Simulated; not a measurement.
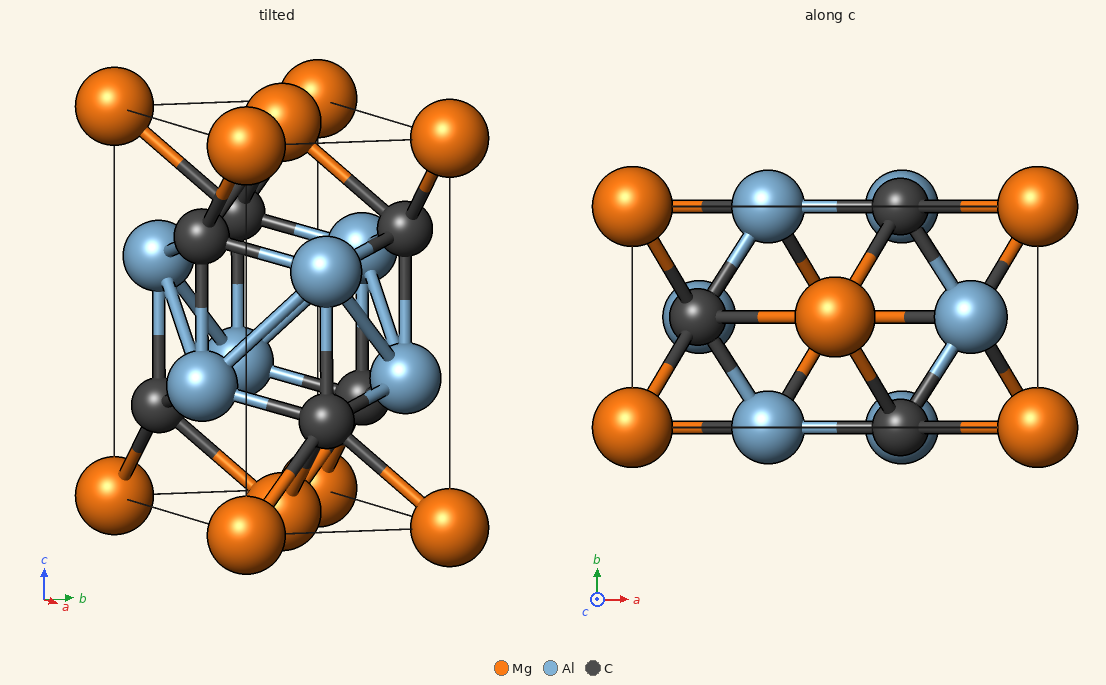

A ball-and-stick rendering, viewed slightly off an axis and along the c axis. The box is the conventional unit cell; atoms on or close to its faces, edges and corners are drawn wherever they repeat.

MgAl$_{2}$C$_{2}$, space group C2/m (No. 12), a = 5.842 Å, b = 3.185 Å, c = 5.784 Å, α = 90.00°, β = 90.00°, γ = 90.00°. Provenance: a structure listed in the Materials Project. The cell was then strained or its atoms displaced on purpose. A calculation with the program used it as input.

This one geometry was computed with an electronic-structure code (DFT, plane waves, PAW) at three levels of theory: HSE06, PBE and r2SCAN. It was relaxed with r2SCAN and then strained.

Which level gives the highest pressure at this volume, and what does that say about its equilibrium volume?

Highest: PBE (13.4 GPa), which points to the largest equilibrium volume. Lowest, with the smallest volume: HSE06 (10.0 GPa). Levels within 0.5 GPa of each other can't be told apart.

How does the band gap change with the level of theory?

PBE: a gap of 1.55 eV, indirect; r2SCAN: a gap of 1.96 eV, indirect; HSE06: a gap of 2.41 eV, indirect.

Collect the results in a table.

| level | cutoff (eV) | k-mesh of the run's cell | gap (eV) | pressure (GPa) |
| --- | --- | --- | --- | --- |
| HSE06 | 420 | 6×6×4 | 2.41 | 10.0 |
| PBE | 420 | 12×12×4 | 1.55 | 13.4 |
| r2SCAN | 500 | 12×12×4 | 1.96 | 10.7 |

Gaps are taken on the k-mesh, the band path or extra points of each run.

Wall time of the runs with 5 atoms in the input: PBE single point, 2.6 s; r2SCAN single point, 8.7 s; HSE06 single point, 49 s. They ran on 4 threads of Arm Neoverse V1. Launch command: `dft run input.yaml --threads 4 --pin off --max-ram 4608MiB --backend cpu --events-out ev --progress --plain --runs-dir out`. The times give a sense of scale, and aren't a controlled comparison. The hosts were shared, and the program was a development build.
